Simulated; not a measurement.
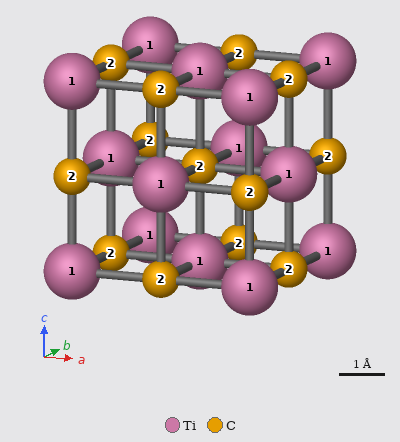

Figure 1. The structure as given in the input (ball-and-stick view of the cell 4 times as large as that of the calculation, set on its symmetry axes, seen slightly off an axis; atoms are numbered from 1 in the order of the input). Near neighbours in the crystal (not all of them lie inside the picture): Ti has 6 C at 2.16 Å; C has 6 Ti at 2.16 Å.

Band-structure calculation of TiC

The run: band-structure calculation of TiC (Fm-3m, 2 atoms in the cell). Method and program: DFT, PBE, PAW with the program's default frozen-core files, scalar-relativistic, no spin polarisation.

The structure derives from an entry of the Crystallography Open Database. It belongs to a series of runs on one base structure; here: PAW files in place of LAPW. Figures and captions count atoms from 1; the log counts them from 0 in places.

**Output**
```
Engine: dft, x86_64-unknown-linux-gnu
Pseudopotentials: kind: paw
Pseudopotential: Ti, paw, valence charge 12, recommended cutoff 420 eV (normal), Ti.paw
Pseudopotential: C, paw, valence charge 4, recommended cutoff 420 eV (normal), C.paw
Functional definition: PBE
  parameter kappa = 0.804
  parameter beta = 0.06672455060314922
  exchange = pbe_x(kappa = kappa, mu = beta*pi^2/3)
  correlation = pbe_c(beta = beta)
Crystal: 2 atoms, lattice volume = 20.268 Å³
Basis set: ecut = 420 eV, 411 PW (Γ), exchange–correlation on 48×48×48 points (8 copies of the dense FFT grid, shifted against one another)
Bands: 12, of which v1, the nominal top of the filled ones, is band 8 counted from 1 (7 counted from 0)
Symmetry: 48 space group operations
Space group: Fm-3m (ITA 225), of the structure as read, at distance tolerance 2.7e-5 Å
k-points: 145 of 4096
Non-local potential: Ti, projectors of the file, l = 0: 3, l = 1: 2, l = 2: 3, l = 3: 1
Non-local potential: C, projectors of the file, l = 0: 2, l = 1: 2, l = 2: 1
PAW form: soft (Blöchl's): semilocal exchange-correlation on the pseudo side does not see the compensation charge
PAW one-centre angular grid: Ti, 590 points (default); XC on 64 Gauss nodes
PAW one-centre angular grid: C, 110 points (default); XC on 64 Gauss nodes
Initial density: superposition of atomic densities (neutral atoms: chi_scale 0, normalization atom), corrected by the library's trained network
Initial wavefunctions: pseudopotential atomic-orbital guess
Functional: x = pbe(κ = 0.804, μ = 0.2195149727645171), c = pbe(β = 0.06672455060314922)
SCF iter   1: F=—  HF=-2752.272035 eV  |F-HF|=—  |Δ(HF+E_count)|=         —  Δρ=3.75e-3  dr2=2.02e-3  ethr=1.77e-3  ⟨swp⟩=4.3  Hψ=8297  notcnv=0
preconditioner: auto → none  [metal: Δε(μ)=0.018 eV  Ē_g=7.873 eV  σ=0.030 eV  W_gap=0.14  n_scr=8 (ndim 8)  ℏωp=23.3 eV  f_vac=0.000  D(μ)=0.50/eV (n_scr^D=0)  sad-step TF]
SCF iter   2: F=—  HF=-2752.271638 eV  |F-HF|=—  |Δ(HF+E_count)|=   3.97e-4  Δρ=2.38e-3  dr2=9.50e-4  ethr=1.26e-5  ⟨swp⟩=1.0  Hψ=2900  notcnv=0
SCF iter   3: F=—  HF=-2752.271522 eV  |F-HF|=—  |Δ(HF+E_count)|=   1.15e-4  Δρ=1.75e-4  dr2=1.48e-6  ethr=5.94e-6  ⟨swp⟩=2.1  Hψ=1995  notcnv=0
SCF iter   4: F=—  HF=-2752.271527 eV  |F-HF|=—  |Δ(HF+E_count)|=   4.08e-6  Δρ=2.78e-5  dr2=7.45e-8  ethr=9.28e-9  ⟨swp⟩=2.0  Hψ=2737  notcnv=0
iter 5 did not close the SCF: its close was put off for the readings that it lacked (scf_convergence_deferred on its scf_iter line)
SCF iter   5: F=-2752.271527 eV  HF=-2752.271527 eV  |F-HF|=6.02e-10  |Δ(HF+E_count)|=   1.26e-8  Δρ=6.19e-6  dr2=5.99e-9  ethr=4.65e-10  ⟨swp⟩=2.0  Hψ=2763  notcnv=0
SCF iter   6: F=-2752.271527 eV  HF=-2752.271527 eV  |F-HF|=1.32e-10  |Δ(HF+E_count)|=  8.75e-10  Δρ=1.15e-6  dr2=2.52e-10  ethr=3.74e-11  ⟨swp⟩=4.2  Hψ=8041  notcnv=0
SCF 1 converged in 6 iterations: F = -2752.271527 eV  dr2 = 2.52e-10
  greatest PAW one-centre occupation: 0.999 electrons in one spin orbital (limit 2), on the Ti atom at site 0 (counted from 0), in its partial waves of l = 0
```

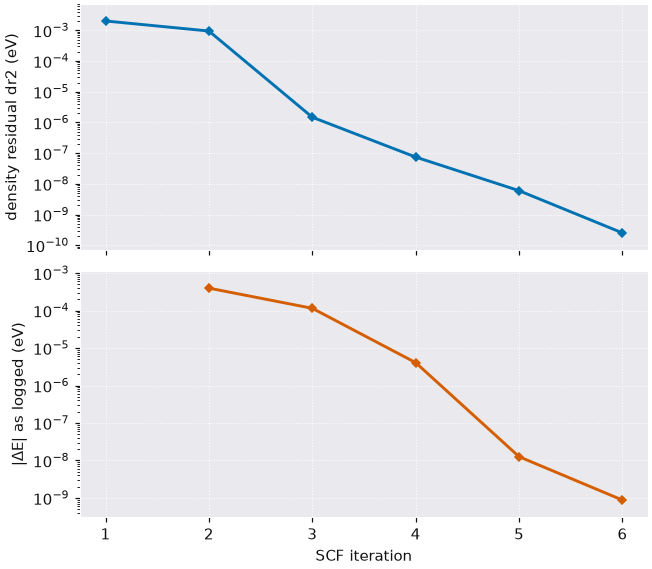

Figure 2. Convergence of the self-consistent field: density residual dr2 and size of the energy change against the SCF iteration. The residual falls at every step.

```
NSCF: frozen V_eff on 99 k-points
SCF converged after 6 iterations
Free energy (F): -2752.271527 eV
Harris-Foulkes:  -2752.271527 eV  (|F-HF|=1.32e-10)
Internal energy: -2752.270176 eV  (E = F + TS)
E sigma→0 (E₀):  -2752.270851 eV
Entropy (-TS):   -0.001351 eV (-0.675 meV/atom)
Fermi energy:    14.726678 eV
--- Per-component energies (eV) ---
  E_band       = -110.250294
  E_kinetic    = 362.483987
  E_local      = -773.972615  (includes V_loc(G=0)·N_el)
  E_nonlocal   = 31.972170
  E_hartree    = 314.338238
  E_xc         = -147.465775
  E_vxc        = -184.162469  (∫ρ·V_xc dr)
  E_paw        = -1145.255741  (= ΣΔE_a)
  E_vpaw       = -175.248394  (= ΣTr[D̂ρ^β])
  E_aug_tail   = 0.000148  (compensation charges beyond the density's cutoff)
  E_ewald      = -1394.370587
  E_smearing   = -0.001351  (= −TS)
  E_closure    = 0.000000  (closes the sum)
  Σ components = -2752.271527   (vs F -2752.271527, Δ=0.00e0)
--- Forces (eV/Å), atoms counted from 1 ---
  atom   1  Ti    -0.00000000     0.00000000    -0.00000000
  atom   2  C      0.00000000    -0.00000000     0.00000000
  max |Σ_I F_I| component: 3.48e-30 eV/Å
--- Stress (GPa, compression-positive) ---
        0.863295       0.000000       0.000000
       -0.000000       0.863295       0.000000
        0.000000       0.000000       0.863295
  P = ⅓ Tr σ = 0.8633 GPa (8.633 kbar)
--- PAW observables at the nuclei: V_zz in 10²¹ V/m², potentials from the cell's mean, atoms counted from 1 ---
  atom   1  Ti V_zz =    -0.000000   η = 0.0000   by run symmetry: forbidden
            electrostatic potential = -2533.080324 V   contact ρ = 56786.428912 e/Å³
  atom   2  C  V_zz =    +0.000000   η = 0.0000   by run symmetry: forbidden
            electrostatic potential = -422.289268 V   contact ρ = 869.920905 e/Å³
--- Band table (eV; the first three rows and the last of 145) ---
  k-point 0: bands = ["-41.8049", "-17.8380", "-17.8380", "-17.8380", "2.3227", "15.4344", "15.4344", "15.4344", "16.4117", "16.4117", "16.4117", "16.4645"]
  k-point 1: bands = ["-41.8021", "-17.8579", "-17.8398", "-17.8398", "2.4118", "14.9859", "15.2229", "15.2229", "15.7691", "15.7691", "16.6560", "17.4481"]
  k-point 2: bands = ["-41.7941", "-17.9142", "-17.8450", "-17.8450", "2.6732", "14.1046", "14.4502", "14.4502", "15.8524", "15.8524", "16.9895", "18.5150"]
  k-point 144: bands = ["-41.7061", "-18.1444", "-18.1444", "-18.0158", "5.2063", "11.5879", "11.5879", "12.0231", "17.5397", "17.5397", "18.2793", "19.8757"]
--- Löwdin populations: 2 sites ---
  site symbol       q [e]
     0     Ti     11.1628
     1      C      4.7882
  spilling = 0.003065 (of n_electrons = 16.000000)
--- Bader charges: 2 sites ---
  site symbol  charge [e]  shift [e]
     0     Ti      1.6936     0.0008
     1      C     -1.6936     0.0008
  estimated error of the sums over rays = 9.0e-4 e
```

**File bader_charges.tsv**
```
# site	symbol	x_ang	y_ang	z_ang	partial_charge_e	electrons	volume_ang3	relative_density_drop	shared_charge_e	partial_wave_shift_e
# quadrature_error_electrons = 9.0e-4
0	Ti	0.0000	0.0000	0.0000	1.69358	20.30642	8.03	-	1.69358	0.00077
1	C	2.1640	2.1640	2.1640	-1.69359	7.69359	12.24	-	-1.69359	0.00077
```

**File populations.tsv**
```
# site	symbol	l	j	q
# orbitals = lowdin
# n_electrons = 16.000000
# spilling = 0.003065
0	Ti	0_3S	-	1.877263
0	Ti	0_4S	-	0.503980
0	Ti	1_3P	-	5.983341
0	Ti	2_3D	-	2.798186
1	C	0_2S	-	1.386300
1	C	1_2P	-	3.401891
```

**File rho_z.tsv**
```
# z_ang	rho[e/angstrom^3]
# format = dft-planar-average/11
# lattice	0.000000000	2.164000000	2.164000000
# lattice	2.164000000	0.000000000	2.164000000
# lattice	2.164000000	2.164000000	0.000000000
# sites	2
# site	22	0.000000000	0.000000000	0.000000000
# site	6	2.164000000	2.164000000	2.164000000
0.000000	1.397522e0
0.127515	1.362229e0
0.255030	1.257962e0
0.382545	1.095159e0
0.510060	9.016696e-1
0.637575	7.191576e-1
0.765090	5.851358e-1
0.892604	5.150543e-1
1.020119	4.980656e-1
1.147634	5.087033e-1
1.275149	5.248711e-1
1.402664	5.363267e-1
1.530179	5.403299e-1
1.657694	5.363267e-1
1.785209	5.248711e-1
1.912724	5.087033e-1
2.040239	4.980656e-1
2.167754	5.150543e-1
2.295269	5.851358e-1
2.422784	7.191576e-1
2.550298	9.016696e-1
2.677813	1.095159e0
2.805328	1.257962e0
2.932843	1.362229e0
```

**File v_z.tsv**
```
# z_ang	v_es[eV]	v_tot[eV]
# format = dft-planar-average/11
# xc	pbe
# density_cutoff_ev	1680
# datasets	Ti=:simpson_from_first_knot:soft	C=:simpson_from_first_knot:soft
# lattice	0.000000000	2.164000000	2.164000000
# lattice	2.164000000	0.000000000	2.164000000
# lattice	2.164000000	2.164000000	0.000000000
# sites	2
# site	22	0.000000000	0.000000000	0.000000000
# site	6	2.164000000	2.164000000	2.164000000
0.000000	3.461917e0	-9.298786e0
0.127515	3.625403e0	-9.132233e0
0.255030	4.098448e0	-8.638495e0
0.382545	4.841010e0	-7.836416e0
0.510060	5.782808e0	-6.789567e0
0.637575	6.812858e0	-5.618267e0
0.765090	7.682974e0	-4.586857e0
0.892604	8.117153e0	-4.007229e0
1.020119	8.062673e0	-3.982470e0
1.147634	7.601624e0	-4.457156e0
1.275149	6.881254e0	-5.271739e0
1.402664	6.223818e0	-6.049412e0
1.530179	5.967362e0	-6.362523e0
1.657694	6.223818e0	-6.049412e0
1.785209	6.881254e0	-5.271739e0
1.912724	7.601624e0	-4.457156e0
2.040239	8.062673e0	-3.982470e0
2.167754	8.117153e0	-4.007229e0
2.295269	7.682974e0	-4.586857e0
2.422784	6.812858e0	-5.618267e0
2.550298	5.782808e0	-6.789567e0
2.677813	4.841010e0	-7.836416e0
2.805328	4.098448e0	-8.638495e0
2.932843	3.625403e0	-9.132233e0
```

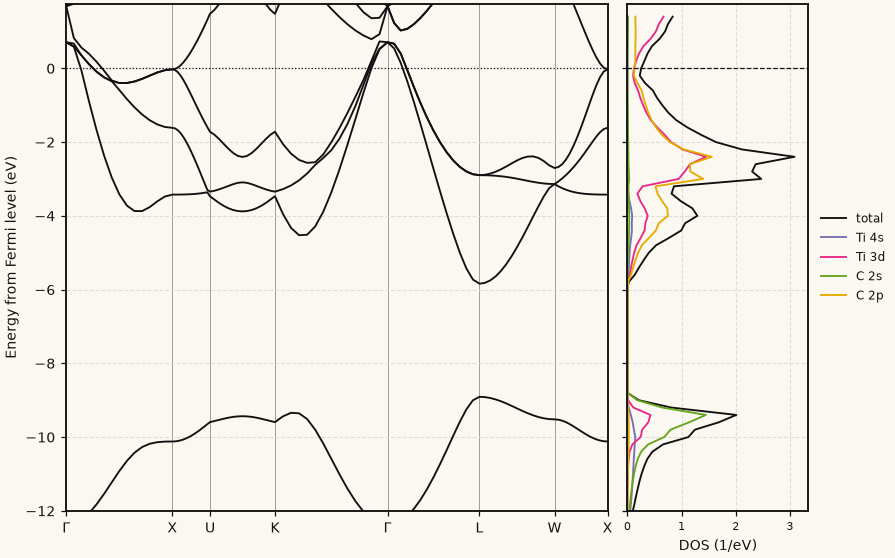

Figure 3. Band structure along Γ–X–U–K–Γ–L–W–X and density of states (projected on Löwdin-orthogonalised atomic shells), with energies from the Fermi level. Bands cross the Fermi level: a metal at this level of theory.

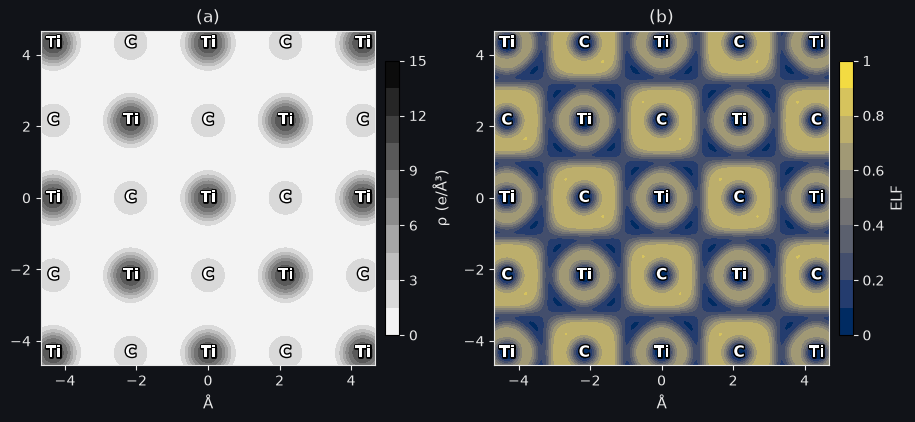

Figure 4. (a) valence charge density (pseudo); (b) electron localisation function on the (001) plane of the conventional cell. Atoms in the plane: Ti and C. Ti–C (2.16 Å): ρ is about 0.51 e/Å³ halfway; the ELF is about 0.30 at the midpoint; no shared pair; the contact is polar. Away from the nuclei the density in this plane falls to 0.2 e/Å³ at its lowest. The strong features right at Ti lie inside the PAW spheres (semicore, d or f shells) and say nothing about bonding. In a PAW calculation such maps are meaningful between the atoms, not at the nuclei.

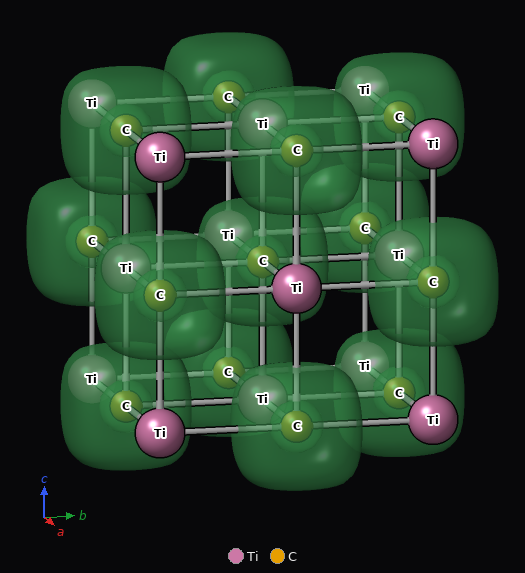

Figure 5. Isosurface of the ELF at 0.55 (green), seen slightly off an axis. Core shells and regions of very low density are left out. Sticks mark near contacts. The outline is the cell set on symmetry axes. Profiles from the grid: Ti–C (2.16 Å): the ELF is about 0.30 at the midpoint (no shared pair; the contact is polar).

This output came from the following input.

**Input**
```yaml
crystal:
  lattice:
    - [0.0, 2.164, 2.164]
    - [2.164, 0.0, 2.164]
    - [2.164, 2.164, 0.0]
  atoms:
    - { symbol: Ti, position: [0.0, 0.0, 0.0] }
    - { symbol: C, position: [0.5, 0.5, 0.5] }
kpoints:
  mp_grid: { grid: [16, 16, 16] }
  band_path:
    path:
      - [0.0, 0.0, 0.0]
      - [0.5, 0.0, 0.5]
      - [0.625, 0.25, 0.625]
      - [0.375, 0.375, 0.75]
      - [0.0, 0.0, 0.0]
      - [0.5, 0.5, 0.5]
      - [0.5, 0.25, 0.75]
      - [0.5, 0.0, 0.5]
    npoints: 14
scf:
  occupations: { method: fermi_dirac, width: 0.03 }
hamiltonian:
  xc: pbe
  pseudopotentials: { kind: paw }
output:
  forces: true
  stress: true
  eigenvalues: true
  efg: { contact_densities: true }
  populations: true
  bader: true
  dos: { projected: true, de: 0.2, e_range: [-14, 8] }
  write_density: true
  write_potential: true
  elf: true
  volumetric_format: npy
```

Launched with:
```bash
dft run input.yaml --threads 1 --pin off --max-ram 3072MiB --backend cpu --events-out ev --progress --plain --runs-dir out
```

**Summary**

```csv
quantity,value
outcome,converged
space group (tolerance 0.01 Å),Fm-3m (225)
electrons treated,16
free energy,−2752.2715 eV
Fermi energy,14.727 eV
pressure,0.86 GPa
field gradient V_zz (10²¹ V/m²),zero at all sites
electronic character,metal
largest force (length of the vector),under 0.001 eV/Å
hardware,"1 thread of Intel Xeon (Sapphire Rapids), 64 GiB of memory available, shared host"
wall time,12 s
peak memory,0.42 GiB
```
